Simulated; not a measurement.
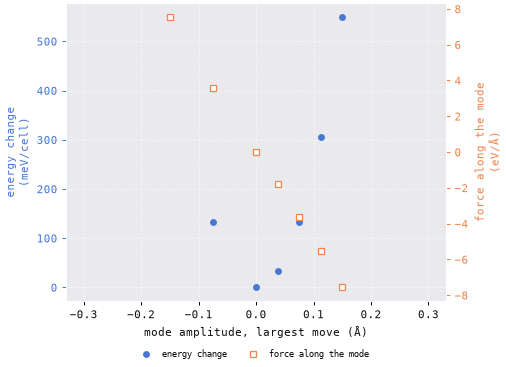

The plot gives the computed energy change and force along the mode against mode amplitude for TaO₂, space group P4_2/mnm (No. 136).

Structure:
```xyz
6
Lattice="4.9509 0.0000 0.0000 0.0000 4.9509 0.0000 0.0000 0.0000 2.8508" Properties=species:S:1:pos:R:3 pbc="T T T"
Ta    0.0000    0.0000    1.4254
Ta    2.4755    2.4755    0.0000
O     3.5322    1.4188    1.4254
O     1.4188    3.5322    1.4254
O     1.0567    1.0567    0.0000
O     3.8942    3.8942    0.0000
```

Displacement pattern for amplitude 1 (x, y, z for each atom, in the order of the cell):
| atom | x | y | z |
| --- | --- | --- | --- |
| Ta1 | 0.08 | 0.08 | 0.00 |
| Ta2 | 0.02 | 0.02 | 0.00 |
| O3 | 0.16 | 0.16 | 0.00 |
| O4 | 0.16 | 0.16 | 0.00 |
| O5 | −0.71 | −0.71 | 0.00 |
| O6 | −0.71 | −0.71 | 0.00 |

Computed with an electronic-structure code: a normal mode of the cell frozen into a crystal at growing amplitude, by plane-wave density functional theory with PAW datasets, free energies less that of the undisturbed cell; scalar-relativistic. Level: PBEsol, no spin polarisation.

```
       setting                   value
   wave cutoff                  420 eV
        k mesh                10×10×16
   occupations                Gaussian
smearing width                 0.15 eV
       k shift  (0, 0, 0) (mesh steps)
         start                 relaxed
```

The points at mode amplitude −0.225, −0.075, 0.15 and 0.3 follow from computed ones by symmetry.

The points at mode amplitude −0.3000 Å, −0.2250 Å, 0.1875 Å, 0.2250 Å, 0.2625 Å and 0.3000 Å are left out of the plot. What values does the calculation give there?

```tsv
mode amplitude, largest move (Å)	energy change (meV/cell)	force along the mode (eV/Å)
-0.3000	2352.3	16.4
-0.2250	1282.3	12.0
0.1875	874.0	-9.7
0.2250	1282.3	-12.0
0.2625	1776.7	-14.3
0.3000	2352.3	-16.4
```

Timing: 9 of the runs behind this (PBEsol single point; inputs of 6 atoms) needed 2.8 to 8.3 s of wall time each (median 7.8 s), on 2 threads of AMD EPYC 9R45 (Zen 5). Launch command: `dft run input.yaml --threads 2 --pin off --max-ram 5120MiB --backend cpu --events-out ev --progress --plain --runs-dir out`. The hosts were shared with other jobs. The program was a development build.
